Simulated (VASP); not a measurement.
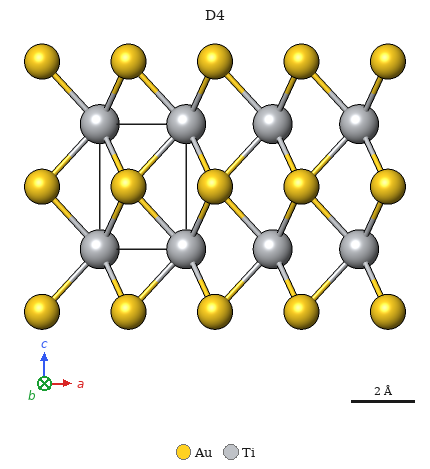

A crystal of TiAu (set up in P-6m2), relaxed (cell and atoms) with several dispersion corrections. The picture shows the result with D4. The picture is a ball-and-stick view of the cell of the calculation, repeated 3 × 1 × 1 with one cell outlined, seen along the b axis.

Computed with VASP 6.6.1: SCAN, VASP PAW PBE potentials, recommended. Settings: plane-wave cutoff 600 eV; k-point mesh 10 × 10 × 6; occupations fermi-dirac; smearing width 0.05 eV; no spin polarisation.

| dispersion correction | volume (Å³/atom) | a (Å) | c (Å) |
| --- | --- | --- | --- |
| D4 | 17.504 | 3.183 | 3.989 |
| rVV10 | 17.502 | 3.181 | 3.995 |
| D3(BJ) | 17.395 | 3.171 | 3.996 |
| none | 17.643 | 3.197 | 3.987 |
| D3 | ? | ? | ? |

Fill in the missing row.

Answer. With D3 the volume is the smallest of the series, below D3(BJ) (17.395). The calculation gives 17.351 Å³/atom (a = 3.163 Å, c = 4.006 Å). In order of volume: D3 < D3(BJ) < rVV10 ≈ D4 < none; the spread is 1.7 %.

Cost: 5 timed runs behind this (inputs of 2 atoms) needed 13 to 32 min of wall time each (median 22 min), on one MPI rank of Intel Xeon Platinum 8375C (Ice Lake). For example: SCAN+D3 cell relaxation, 13 min; SCAN+D4 cell relaxation, 26 min. Each time covers all that its run computed. The hosts were shared with other jobs.
